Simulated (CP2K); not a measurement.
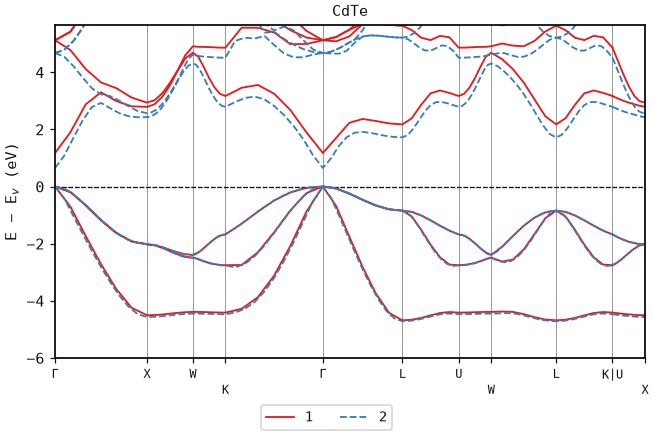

Band structures of zincblende CdTe, space group F-43m, 2 atoms in the primitive cell (cubic a = 6.410 Å), by two methods on the same cell. Each is counted from its own valence-band top.

Which curve is which? The methods: MS2, LDA.

1 is MS2; 2 is LDA. MS2 gives a gap of 1.17 eV along the path and LDA gives a gap of 0.65 eV along the path.

Settings. MS2: POTENTIAL_UZH Te GTH-PBE-q6, Cd GTH-PBE-q12; TZVP-MOLOPT-PBE-GTH basis, no spin polarisation, no spin-orbit coupling, 7×7×7 k mesh, Fermi-Dirac smearing of 0.05 eV (CP2K). LDA: GTH_POTENTIALS Te GTH-PADE-q6, Cd GTH-PADE-q12; TZVP-MOLOPT-PBE-GTH basis, no spin polarisation, no spin-orbit coupling, 7×7×7 k mesh, Fermi-Dirac smearing of 0.026 eV (CP2K).

Bands are joined in order of energy. The cell is at 1 GPa in LDA and 4 GPa in MS2. The basis of atomic orbitals isn't converged, which shifts gaps and empty levels. Spin-orbit coupling is left out, which matters for Te. LDA, GGA and most meta-GGA functionals understate gaps. MS2: the potentials were made for another functional.

Wall times with 2 atoms in the input: LDA band structure, 14 s on 2 threads; MS2 band structure, 64 s on one thread. They ran on Arm Neoverse V1. Launch command of the longer: `OMP_NUM_THREADS=1 cp2k.psmp -i cdte_bands.inp -o cdte_bands.out`. The times give a sense of scale, and aren't a controlled comparison. The hosts were shared, so the times are rough.
